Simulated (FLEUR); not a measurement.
**A series of single points on SnS$_{2}$**

System: SnS$_{2}$ (3 atoms in the cell).
Method: Kohn-Sham DFT of a periodic cell, PBE, all-electron, no spin polarisation (FLEUR MaX-R8.1 (patched build s14)).

The 7 runs differ only in the geometry, by an even scaling of the cell at fixed fractional positions. The structure derives from an entry of the Crystallography Open Database.

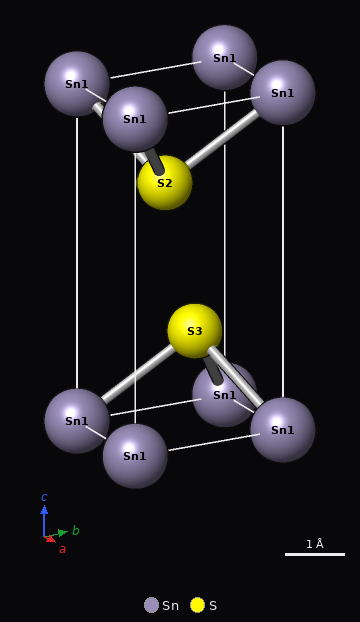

Figure 1. The structure of run 4 (ball-and-stick view of the cell of the calculation, seen slightly off an axis; atoms are numbered from 1 in the order of the input).

## Input of run 4
```
<?xml version="1.0" encoding="UTF-8" standalone="no"?>
<fleurInput fleurInputVersion="0.39">
   <comment>
      SnS2                                                                                                
   </comment>
   <calculationSetup>
      <cutoffs Kmax="4.19" Gmax="13.0" GmaxXC="13.0" numbands="0"/>
      <scfLoop itmax="60" minDistance="0.00001" maxIterBroyd="15" imix="Anderson" alpha="0.05" precondParam="0.0" spinf="2.0"/>
      <coreElectrons ctail="T" frcor="F" kcrel="0" coretail_lmax="0"/>
      <xcFunctional name="pbe" relativisticCorrections="F"/>
      <magnetism jspins="1"/>
      <soc l_soc="F" theta="0.0" phi="0.0" spav="F"/>
      <expertModes spex="0" secvar="F"/>
      <geometryOptimization l_f="T" forcealpha="1.0" forcemix="BFGS" epsdisp="0.0005" epsforce="0.0002"/>
      <ldaU l_linMix="F" mixParam="0.05" spinf="1.0"/>
   </calculationSetup>
   <cell>
      <bzIntegration valenceElectrons="34.0" mode="hist" fermiSmearingEnergy="0.00183747">
         <kPointListSelection listName="default-1"/>
         <!-- k-points included here -->
         <xi:include xmlns:xi="http://www.w3.org/2001/XInclude" href="kpts.xml"> </xi:include>
      </bzIntegration>
      <!-- symmetry operations included here -->
      <xi:include xmlns:xi="http://www.w3.org/2001/XInclude" href="sym.xml"> </xi:include>
      <bulkLattice scale="1.0">
         <bravaisMatrix>
            <row-1>    6.8767133674193994     0.0000000000000000     0.0000000000000000</row-1>
            <row-2>   -3.4383566837096997     5.9554084707829533     0.0000000000000000</row-2>
            <row-3>    0.0000000000000000     0.0000000000000000    11.0889128991528008</row-3>
         </bravaisMatrix>
      </bulkLattice>
   </cell>
   <atomSpecies>
      <species name="Tin (Sn)" element="Sn" atomicNumber="50">
         <mtSphere radius="2.37" gridPoints="811" logIncrement="0.016"/>
         <atomicCutoffs lmax="10" lnonsphr="8"/>
         <electronConfig flipSpins="F">
            <coreConfig>(1s1/2) (2s1/2) (2p1/2) (2p3/2) (3s1/2) (3p1/2) (3p3/2) (3d3/2) (3d5/2)</coreConfig>
            <valenceConfig>(4s1/2) (4p1/2) (4p3/2) (5s1/2) (4d3/2) (4d5/2) (5p1/2) (5p3/2)</valenceConfig>
            <stateOccupation state="(5p1/2)" spinUp="0.333333" spinDown="0.333333"/>
            <stateOccupation state="(5p3/2)" spinUp="0.666667" spinDown="0.666667"/>
         </electronConfig>
         <energyParameters s="5" p="5" d="4" f="4"/>
         <lo type="SCLO" l="0" n="4" eDeriv="0"/>
         <lo type="SCLO" l="1" n="4" eDeriv="0"/>
         <lo type="SCLO" l="1" n="4" eDeriv="1"/>
         <lo type="SCLO" l="2" n="4" eDeriv="2"/>
         <lo type="SCLO" l="3" n="4" eDeriv="2"/>
      </species>
      <species name="Sulfur (S)" element="S" atomicNumber="16">
         <mtSphere radius="1.98" gridPoints="675" logIncrement="0.017"/>
         <atomicCutoffs lmax="8" lnonsphr="6"/>
         <electronConfig flipSpins="F">
            <coreConfig>(1s1/2) (2s1/2) (2p1/2) (2p3/2)</coreConfig>
            <valenceConfig>(3s1/2) (3p1/2) (3p3/2)</valenceConfig>
            <stateOccupation state="(3p1/2)" spinUp="0.666667" spinDown="0.666667"/>
            <stateOccupation state="(3p3/2)" spinUp="1.333333" spinDown="1.333333"/>
         </electronConfig>
         <energyParameters s="3" p="3" d="3" f="4"/>
         <lo type="SCLO" l="0" n="3" eDeriv="2"/>
         <lo type="SCLO" l="1" n="3" eDeriv="2"/>
         <lo type="SCLO" l="2" n="3" eDeriv="2"/>
         <lo type="SCLO" l="3" n="4" eDeriv="2"/>
      </species>
   </atomSpecies>
   <atomGroups>
      <atomGroup species="Tin (Sn)">
         <relPos label="                   1">.0000000000 .0000000000 .0000000000</relPos>
         <force calculate="T" relaxXYZ="TTT"/>
      </atomGroup>
      <atomGroup species="Sulfur (S)">
         <relPos label="                   2">-1.000/3.000 1.000/3.000 -1.000/4.000</relPos>
         <relPos label="                   3">1.000/3.000 -1.000/3.000 1.000/4.000</relPos>
         <force calculate="T" relaxXYZ="TTT"/>
      </atomGroup>
   </atomGroups>
   <output dos="F" band="F" slice="F">
      <checks vchk="F" cdinf="F"/>
      <bandDOS minEnergy="-.5*Htr" maxEnergy="0.5*Htr" sigma="0.015" storeEVData="T"/>
      <vacuumDOS vacdos="F" integ="F" star="F" nstars="0" locx1="0.0" locy1="0.0" locx2="0.0" locy2="0.0" nstm="0" tworkf="0.0"/>
      <unfoldingBand unfoldBand="F" supercellX="1" supercellY="1" supercellZ="1"/>
      <plotting iplot="0" polar="F">
         <plot TwoD="T" vec1="  1.0  0.0  0.0" vec2="  0.0  1.0  0.0" vec3="  0.0  0.0  1.0" zero="  0.0  0.0  0.0" file="plot"/>
      </plotting>
      <chargeDensitySlicing numkpt="0" minEigenval="0.0" maxEigenval="0.0" nnne="0" pallst="F"/>
      <specialOutput eonly="F"/>
      <magneticCircularDichroism mcd="F" energyLo="-10.0" energyUp="0.0"/>
   </output>
  <!-- We include the file relax.xml here to enable relaxations (see documentation) -->
  <xi:include xmlns:xi="http://www.w3.org/2001/XInclude" href="relax.xml"> <xi:fallback/> </xi:include>
</fleurInput>
```

Command:
```bash
inpgen -f crystal.txt -profile fastHighL; fleur
```

Run 6 has the same physical settings and fractional positions; its lattice vectors (Å) are:
```
   3.686887    0.000000    0.000000
  -1.843444    3.192938    0.000000
   0.000000    0.000000    5.945219
```

## Results, with one run withheld

```csv
run,volume per atom (Å³),"free energy per atom, from the lowest run given (meV)",gap on the mesh (eV)
1,21.086,77.26,1.60
2,21.535,50.47,1.56
3,21.983,30.05,1.51
4,22.432,15.36,1.46
5,22.880,5.82,1.42
6,23.329,?,?
7,23.778,0.00,1.34
```

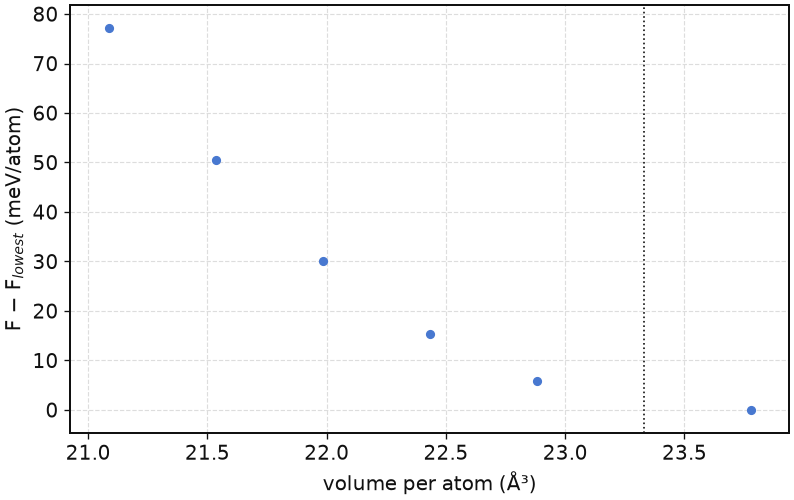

Figure 2. Free energy per atom of the runs given; the dotted line marks run 6.

Fit the runs given and predict run 6.

A cubic polynomial in V^(−2/3) (the Birch–Murnaghan form), fitted to the 6 runs given, misses them by at most 0.02 meV per atom. With x = V^(−2/3) − 0.12640 Å⁻², it reads F = 20.593 + 8315.9 x + 8.4471e+05 x² + 2.2881e+06 x³ (meV per atom). At run 6 it gives 0.84 meV per atom, and the run itself gives 0.84. The fit has its minimum at 23.649 Å³ per atom, where V d²F/dV² gives 71.9 GPa. Cell shape and fractional positions are held, so this is the stiffness under even scaling; the relaxed bulk modulus wasn't computed and can be far lower in a crystal of layers, chains or molecules like this one. The gap on the mesh goes, without turning, from 1.60 eV in run 1 to 1.34 eV in run 7; run 6 has 1.38 eV. These are gaps of this functional on this mesh, which can miss the band edges; they aren't the measured gap.

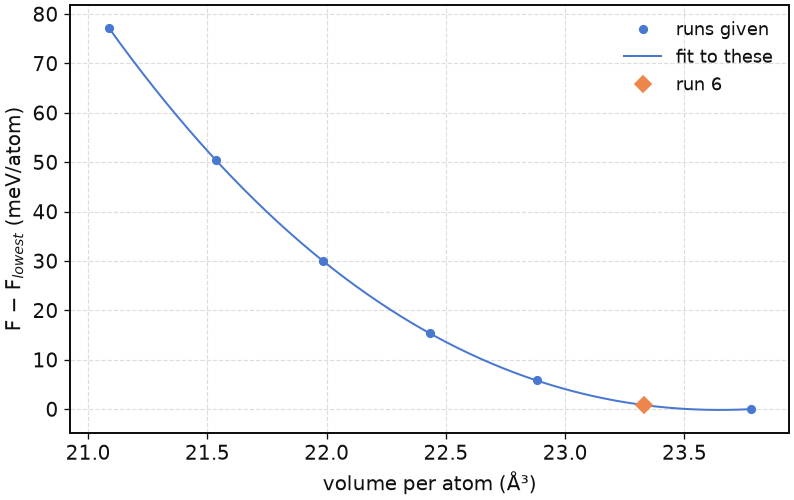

Figure 3. The fit and the withheld run.

## Output (run 6)
```
Welcome to FLEUR        (www.flapw.de)
      MaX-Release 8.1          (www.max-centre.eu)

 ========== k-point set info ==========
 Selected k-point list: default-1
 k-point list type: mesh
 8 x 8 x 5
 Number of k points: 40

 ------------Calculation Setup---------------------------
 Number of OMP-threads    :            1
 Number of basis functions:          704
 Approximate size of matrices (H+S) per k-point:         0.007 GB
 --------------------------------------------------------

 Iteration:     1   Distance:       7.67458136 me/bohr^3

 Iteration:     2   Distance:       6.97391239 me/bohr^3

 Iteration:     3   Distance:       3.37517584 me/bohr^3

 Iteration:     4   Distance:       1.26849040 me/bohr^3

 Iteration:     5   Distance:       1.11227389 me/bohr^3

 Iteration:     6   Distance:       0.30315428 me/bohr^3

 Iteration:     7   Distance:       0.16365252 me/bohr^3

 Iteration:     8   Distance:       0.08413731 me/bohr^3

 Iteration:     9   Distance:       0.01313097 me/bohr^3

 Iteration:    10   Distance:       0.01243458 me/bohr^3

 Iteration:    11   Distance:       0.00159613 me/bohr^3

 Iteration:    12   Distance:       0.00136114 me/bohr^3

 Iteration:    13   Distance:       0.00014325 me/bohr^3

 Iteration:    14   Distance:       0.00004912 me/bohr^3

 Iteration:    15   Distance:       0.00001740 me/bohr^3

 Iteration:    16   Distance:       0.00001615 me/bohr^3

 Iteration:    17   Distance:       0.00000655 me/bohr^3

 ********************************************************************
 Run finished successfully
 Stop message:
   all done
 ********************************************************************
```

Wall-clock times with 3 atoms in the input: PBE equation of state (6 runs), 52 to 93 s each; PBE single point, 90 s. They ran on one thread of Intel Xeon 6975P-C (Granite Rapids). Each time covers all that its run computed. The hosts were shared with other jobs.
